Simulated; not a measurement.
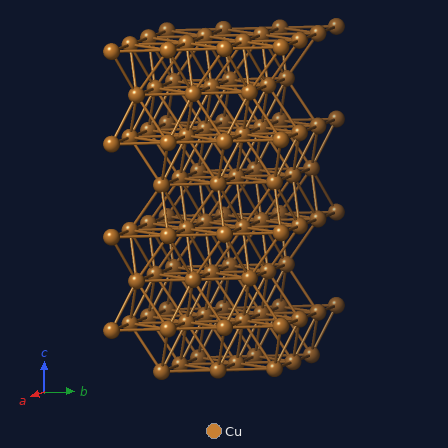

System: H on a slab of content Cu. The picture shows the clean slab (repeated in the plane, vacuum cut away).

Structure:
```yaml
crystal:
  lattice:
    - [2.51980, 0.00000, 0.00000]
    - [-1.25990, 2.18220, 0.00000]
    - [0.00000, 0.00000, 31.41170]
  atoms:
    - { symbol: Cu, position: [0.33333, 0.66667, 0.27060] }
    - { symbol: Cu, position: [0.00000, 0.00000, 0.33614] }
    - { symbol: Cu, position: [0.66667, 0.33333, 0.40169] }
    - { symbol: Cu, position: [0.00000, 0.00000, 0.46723] }
    - { symbol: Cu, position: [0.33333, 0.66667, 0.53267] }
    - { symbol: Cu, position: [0.00000, 0.00000, 0.59794] }
    - { symbol: Cu, position: [0.66667, 0.33333, 0.66299] }
    - { symbol: Cu, position: [0.00000, 0.00000, 0.72807] }
```

One of the inputs:
```
crystal:
  lattice:
    - [2.5197984277, 0.0, 0.0]
    - [-1.2598992139, 2.1822094508, 0.0]
    - [0.0, 0.0, 33.4116958754]
  atoms:
    - { symbol: Cu, position: [0.3333333333, 0.6666666667, 0.2544019326] }
    - { symbol: Cu, position: [0.0, 0.0, 0.3160214835] }
    - { symbol: Cu, position: [0.6666666667, 0.3333333333, 0.3776410345] }
    - { symbol: Cu, position: [0.0, 0.0, 0.4392605854] }
    - { symbol: Cu, position: [0.3333333333, 0.6666666667, 0.5007879102] }
    - { symbol: Cu, position: [0.0, 0.0, 0.5621473593] }
    - { symbol: Cu, position: [0.6666666667, 0.3333333333, 0.6232998308] }
    - { symbol: Cu, position: [0.0, 0.0, 0.6844852588] }
    - { symbol: H, position: [0.0, 0.0, 0.733569867] }
basis:
  ecutwfc: 420
kpoints:
  mp_grid: { grid: [12, 12, 1] }
hamiltonian:
  xc: pbesol
scf:
  occupations: { method: gaussian, width: 0.1 }
output:
  forces: true
  eigenvalues: true
  write_density: true
  write_potential: true
  elf: true
  volumetric_format: npy
relax:
  adjacent_minimum: "off"
  f_tol: 0.03
  max_steps: 70
  constraints: [{ sites: [0, 1, 2, 3] }]
efield:
  axis: 3
  dipole_correction: true
  ramp_width: 0.04
```

Run as:
```bash
dft run input.yaml --threads 2 --pin off --max-ram 5120MiB --backend cpu --events-out ev --progress --plain --runs-dir out
```

Computed with an electronic-structure code: adsorption at several starting sites on a slab cut from the named crystal, one adsorbate a surface cell, the lower planes held, the adsorption energy counts from the clean slab and the free, spin-polarised adsorbate, negative where bound, plane waves with PAW datasets, Γ-centred k mesh. Level: PBEsol, no spin polarisation.

| setting | value |
| --- | --- |
| crystal formula | Cu |
| crystal space group number | 194 |
| Miller index h | 0 |
| Miller index k | 0 |
| Miller index l | 1 |
| top plane | Cu |
| bottom plane | Cu |
| planes | 8 |
| surface cell | (1, 1) |
| slab thickness as cut | 14.41 Å |
| vacuum | 17 Å |
| surface area | 5.499 Å² |
| wave cutoff | 420 eV |
| k mesh | 12×12×1 |
| occupations | Gaussian |
| smearing width | 0.1 eV |
| boundary | dipole corrected |
| adsorbate | H |

Sites are named by a rule of distances and placed in fractions of the cell vectors a and b; the slab's top layers relax too; key: 1 = top site at (0.00, 0.00); 2 = hollow site at (0.33, 0.67).

Describe the result: the adsorption energy of each starting site.

Among these starts the lowest is no. 2, at −2.672 eV; no. 1 is 0.924 eV higher.

```csv
starting site,adsorption energy (eV),height over highest slab atom (Å),dipole change (e Å)
no. 1,-1.748,1.496,-0.010
no. 2,-2.672,0.865,0.005
```

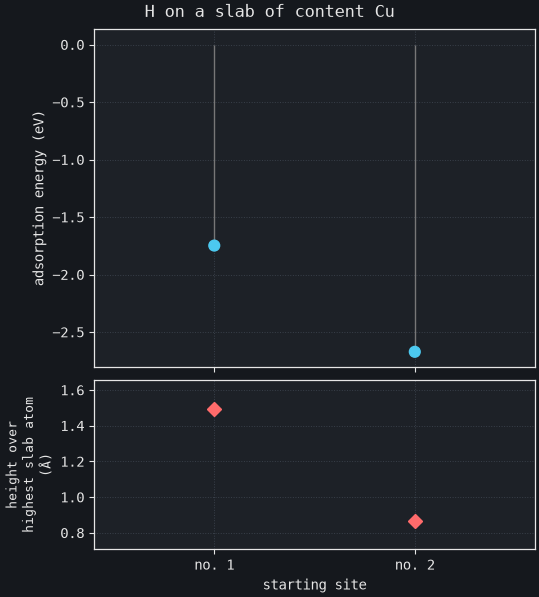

Keep in mind: xc potential rough in thin density.

Timing: 3 timed runs behind this (PBEsol relaxation; inputs of 8 to 9 atoms) took 53 s to 3.4 min of wall time each, on 2 threads of Intel Xeon Platinum 8259CL (Skylake/Cascade Lake) or Intel Xeon at 2.5 GHz (Skylake/Cascade Lake). The hosts were shared, and the program was a development build.
